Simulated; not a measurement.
## CdHgTe2: a failed or faulty run and its cure

System: CdHgTe2 (R3m, 4 atoms in the cell).
Method of run 1: DFT, PBEsol, plane waves, PAW, no spin polarisation.

The structure derives from a Materials Project entry. The run did not end well. Text and figures count atoms from 1; the logs count them from 0 in places.

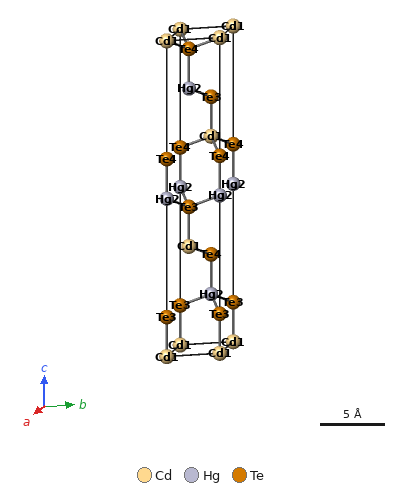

Figure 1. The structure (ball-and-stick view of the cell 3 times as large as that of the calculation, set on its symmetry axes, seen slightly off an axis; atoms are numbered from 1 in the order of the input). Near neighbours in the crystal (not all of them lie inside the picture): Cd has 4 Te at 2.71 to 3.18 Å; Hg has 4 Te at 2.71 to 3.19 Å; Te has 1 Cd at 3.18 Å and 3 Hg at 2.71 Å; Te has 3 Cd at 2.71 Å and 1 Hg at 3.19 Å.

**Input file, run 1**
```yaml
crystal:
  lattice:
    - [2.1639202029, 1.2493399115, 8.4636926943]
    - [-2.1639202029, 1.2493399115, 8.4636926943]
    - [0.0, -2.4986798234, 8.4636926942]
  atoms:
    - { symbol: Cd, position: [0.9997407479, 0.9997407479, 0.9997407479] }
    - { symbol: Hg, position: [0.499960314, 0.499960314, 0.499960314] }
    - { symbol: Te, position: [0.1248852261, 0.1248852261, 0.1248852261] }
    - { symbol: Te, position: [0.625413712, 0.625413712, 0.625413712] }
basis:
  ecutwfc: 420
kpoints:
  mp_grid: { grid: [12, 12, 12] }
hamiltonian:
  xc: pbesol
scf:
  occupations: { method: gaussian, width: 0.15 }
  max_iter: 3
output:
  forces: true
  eigenvalues: true
  stress: true
```

Launched with:
```bash
dft run input.yaml --threads 1 --pin off --max-ram 2560MiB --backend cpu --events-out ev --progress --plain --runs-dir out
```

Hardware: 1 thread of AMD EPYC (Zen 5), 64 GiB of memory available, shared host.

**Output, shortened to warnings, some set-up lines, iterations and results (run 1)**
```
Error: did not converge after 3 iterations: dr2 = 4.91e-4 (threshold 1.00e-7), under the density mixer `msr1`, which `scf.mixing.algorithm: auto` chose by the deck's other keys (type `scf.mixing.algorithm: msr1` to keep it); raise `scf.max_iter`, which need not help a stalled SCF, or adjust the mixing (`scf.mixing`) or, under a smearing, its width (`scf.occupations.width`, in either direction: …
Basis set: ecut = 420 eV, 2699 PW (Γ), FFT grids on a1−a3, a2−a3, a3, exchange–correlation on 60×60×120 points (8 copies of the dense FFT grid, shifted against one another)
Symmetry: 6 space group operations
k-points: 189 of 1728 (time reversal used)
Initial density: superposition of atomic densities (neutral atoms: chi_scale 0, normalization atom), corrected by the library's trained network
[...]
SCF iter   1: F=—  HF=-35655.570895 eV  |F-HF|=—  |Δ(HF+E_count)|=         —  Δρ=3.36e-3  dr2=2.64e-2  ethr=1.77e-3  ⟨swp⟩=6.3  Hψ=82901  notcnv=0
SCF iter   2: F=—  HF=-35655.564400 eV  |F-HF|=—  |Δ(HF+E_count)|=   6.49e-3  Δρ=1.31e-3  dr2=4.96e-3  ethr=3.66e-5  ⟨swp⟩=5.0  Hψ=46044  notcnv=0
SCF iter   3: F=—  HF=-35655.563818 eV  |F-HF|=—  |Δ(HF+E_count)|=   5.81e-4  Δρ=4.34e-4  dr2=4.91e-4  ethr=6.89e-6  ⟨swp⟩=4.3  Hψ=43006  notcnv=0
Error: did not converge after 3 iterations: dr2 = 4.91e-4 (threshold 1.00e-7), under the density mixer `msr1`, which `scf.mixing.algorithm: auto` chose by the deck's other keys (type `scf.mixing.algorithm: msr1` to keep it); raise `scf.max_iter`, which need not help a stalled SCF, or adjust the …
```

What should be changed in this input?

Answer. This input holds a deliberate fault: too few SCF iterations. The cap is below what the field needs. The run did not converge: “did not converge after 3 iterations: dr2 = 4.91e-4 (threshold 1.00e-7), under the density mixer `msr1`, which `scf.mixing.algorithm: auto` chose by the deck's other keys (type `scf.mixing.algorithm: msr1` to keep it) …” Its last values aren't those of a finished run. Likely cause: The residual was still falling when the limit of 3 iterations cut the run off.

A run of the same system that converges differs from this input as follows (lines with − go, lines with + come):
```diff
-  max_iter: 3
```

**Output, shortened to warnings, some set-up lines, iterations and results (run 2)**
```
Basis set: ecut = 420 eV, 2699 PW (Γ), FFT grids on a1−a3, a2−a3, a3, exchange–correlation on 60×60×120 points (8 copies of the dense FFT grid, shifted against one another)
Symmetry: 6 space group operations
k-points: 189 of 1728 (time reversal used)
Initial density: superposition of atomic densities (neutral atoms: chi_scale 0, normalization atom), corrected by the library's trained network
[...]
SCF iter   1: F=—  HF=-35655.569713 eV  |F-HF|=—  |Δ(HF+E_count)|=         —  Δρ=3.15e-3  dr2=2.34e-2  ethr=1.77e-3  ⟨swp⟩=7.6  Hψ=34192  notcnv=0
SCF iter   2: F=—  HF=-35655.564637 eV  |F-HF|=—  |Δ(HF+E_count)|=   5.08e-3  Δρ=1.44e-3  dr2=5.86e-3  ethr=3.25e-5  ⟨swp⟩=2.0  Hψ=13168  notcnv=0
SCF iter   3: F=—  HF=-35655.563814 eV  |F-HF|=—  |Δ(HF+E_count)|=   8.22e-4  Δρ=3.69e-4  dr2=3.36e-4  ethr=8.14e-6  ⟨swp⟩=2.0  Hψ=11175  notcnv=0
SCF iter   4: F=—  HF=-35655.563921 eV  |F-HF|=—  |Δ(HF+E_count)|=   1.06e-4  Δρ=1.76e-4  dr2=7.29e-5  ethr=4.67e-7  ⟨swp⟩=2.2  Hψ=12196  notcnv=0
SCF iter   5: F=—  HF=-35655.564009 eV  |F-HF|=—  |Δ(HF+E_count)|=   8.86e-5  Δρ=6.20e-5  dr2=8.27e-6  ethr=1.01e-7  ⟨swp⟩=2.0  Hψ=11238  notcnv=0
SCF iter   6: F=—  HF=-35655.564020 eV  |F-HF|=—  |Δ(HF+E_count)|=   1.05e-5  Δρ=2.18e-5  dr2=7.34e-7  ethr=1.15e-8  ⟨swp⟩=2.0  Hψ=12225  notcnv=0
SCF iter   7: F=-35655.564021 eV  HF=-35655.564021 eV  |F-HF|=7.18e-8  |Δ(HF+E_count)|=   9.84e-7  Δρ=7.03e-6  dr2=9.62e-8  ethr=1.39e-10  ⟨swp⟩=9.7  Hψ=36427  notcnv=0
SCF 1 converged in 7 iterations: F = -35655.564021 eV  dr2 = 9.62e-8
SCF converged after 7 iterations
Free energy (F): -35655.564021 eV
Harris-Foulkes:  -35655.564021 eV  (|F-HF|=7.18e-8)
Internal energy: -35655.563399 eV  (E = F + TS)
E sigma→0 (E₀):  -35655.563710 eV
Entropy (-TS):   -0.000622 eV (-0.156 meV/atom)
Fermi energy:    8.187078 eV
--- Per-component energies (eV) ---
  E_band       = -1581.863777
  E_kinetic    = 1471.918221
  E_local      = -10420.712414  (includes V_loc(G=0)·N_el)
  E_nonlocal   = -502.764551
  E_hartree    = 5152.313921
  E_xc         = -641.145042
  E_vxc        = -691.100293  (∫ρ·V_xc dr)
  E_paw        = -22984.152763  (= ΣΔE_a)
  E_vpaw       = -1743.848095  (= ΣTr[D̂ρ^β])
  E_aug_tail   = 0.000566  (compensation charges beyond the density's cutoff)
  E_ewald      = -7732.441578
  E_core_change = 1.420241  (= ΣΔE_core)
  E_smearing   = -0.000622  (= −TS)
  E_closure    = -0.000000  (closes the sum)
  Σ components = -35655.564021   (vs F -35655.564021, Δ=0.00e0)
--- Forces (eV/Å), atoms counted from 1 ---
  atom   1  Cd     0.00000000    -0.00000000     0.58197681
  atom   2  Hg     0.00000000    -0.00000000     0.55259944
  atom   3  Te    -0.00000000     0.00000000    -0.50161551
  atom   4  Te    -0.00000000     0.00000000    -0.63308324
  max |Σ_I F_I| component: 1.22e-4 eV/Å
--- Stress (GPa, compression-positive) ---
        5.743276       0.000000       0.000000
        0.000000       5.743276       0.000000
        0.000000       0.000000      -4.508106
  P = ⅓ Tr σ = 2.3261 GPa (23.261 kbar)
```

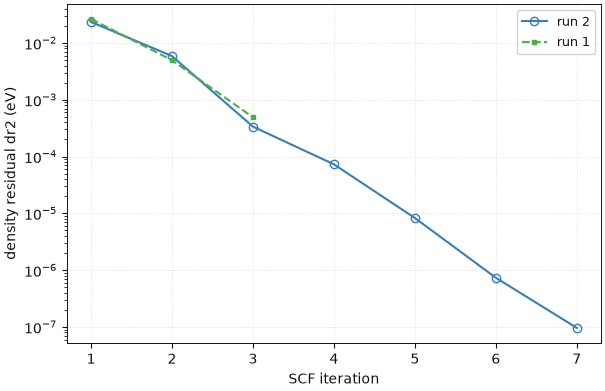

Figure 2. Convergence of the two runs: density residual dr2 against the SCF iteration. Run 2 takes 7 iterations in all, and run 1 stops after 3.

**The two runs side by side**

| quantity | run 1 | run 2 |
| --- | --- | --- |
| outcome | not converged | converged |
| free energy per atom (eV) | – | −8913.8910 |
| gap on the mesh (eV) | – | 0.00 |
| pressure (GPa) | – | 2.33 |
| volume per atom (Å³) | – | 34.32 |
| largest force (eV/Å) | – | 0.633 |
| SCF iterations | – | 7 |
| irreducible k-points | – | 189 |
| plane waves at Γ | – | 2699 |
| wall time (shared host) | 24 s | 25 s |

Notes on run 2: Spin–orbit coupling is left out, which matters for Hg.
